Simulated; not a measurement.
# ZnO: what the fields show

```
Zn O
1.0
     0.01816    0.06503    3.33165
     5.40646    0.15534    0.03075
     0.15534    5.52325    0.11010
Zn O
4 4
Direct
  0.49023 0.16305 0.19785
  0.50534 0.80449 0.78582
  0.99824 0.67279 0.30261
  0.01339 0.32054 0.67629
  0.52816 0.84633 0.15701
  0.49787 0.18176 0.83197
  0.02500 0.67433 0.67190
  0.00327 0.33061 0.31571
```

Space group P1; a cell that goes back to a database of computed crystals (as listed there, or changed since), not necessarily the ambient phase.

The calculation used an electronic-structure code, DFT r2SCAN, plane waves, PAW.

Core electrons are frozen (PAW), and the valence fields are smoothed inside the atomic spheres.

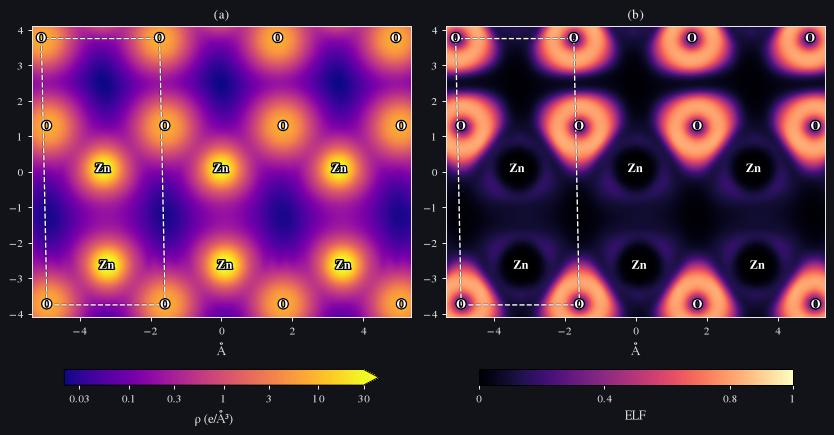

Figure 1. (a) valence pseudo-density; (b) electron localisation function on the (011) plane of the conventional cell.

Describe what can be read from this map.

- The section cuts through Zn and O sites.
- Zn–O (1.98 Å): ρ is about 0.59 e/Å³ halfway; the ELF peaks at about 0.85 in the valence shell of O, 0.6 Å from its nucleus, and is about 0.25 at the midpoint (no localised pair shows between them).
- Zn–O (1.99 Å): ρ at the midpoint is about 0.58 e/Å³; the ELF peaks at about 0.85 in the valence shell of O, 0.6 Å from its nucleus, and is about 0.25 at the midpoint; no localised pair shows between them.
- Between the atoms the lowest density in this plane is 0.02 e/Å³.

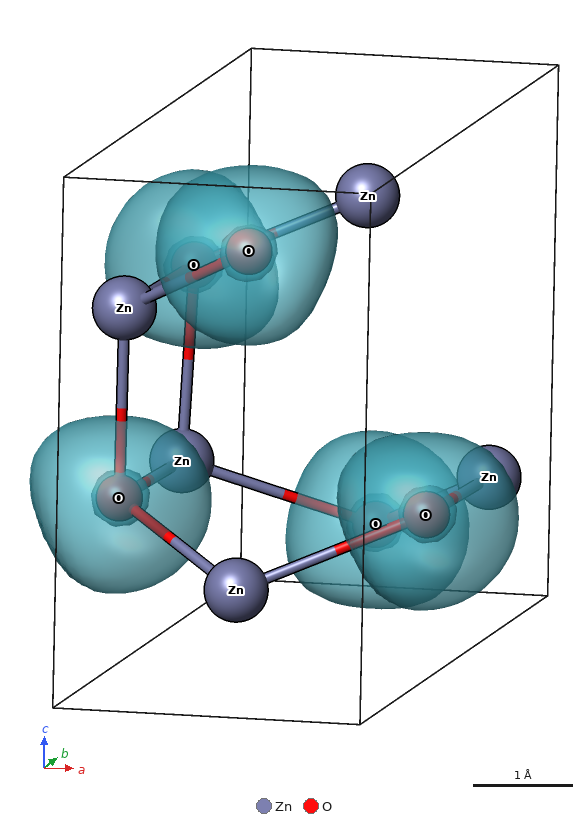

Figure 2. Isosurface of the electron localisation function at 0.6 (cyan), seen slightly off an axis. Core shells and regions of very low density are left out. Sticks mark near contacts.

Describe the localisation domains.

The ELF exceeds this value in four regions wrapped around O (the valence shell of each), counted in one cell of 8 atoms. Regions shared between cells count once.


Zn–O (1.74 Å): the ELF peaks at about 0.85 in the valence shell of O, 0.5 Å from its nucleus, and is about 0.35 at the midpoint. Zn–O (1.85 Å): the ELF peaks at about 0.85 in the valence shell of O, 0.6 Å from its nucleus, and is about 0.30 at the midpoint.

Does the calculation make it a metal, or give it a gap?

It is gapped, with a Kohn–Sham gap of 1.0 eV on the k-point mesh, an upper bound to the gap of this method.

Time and hardware: the run behind this (8 atoms in its input) needed 13 s of wall time on one thread of Arm Neoverse V2. The host was shared, and the program was a development build.
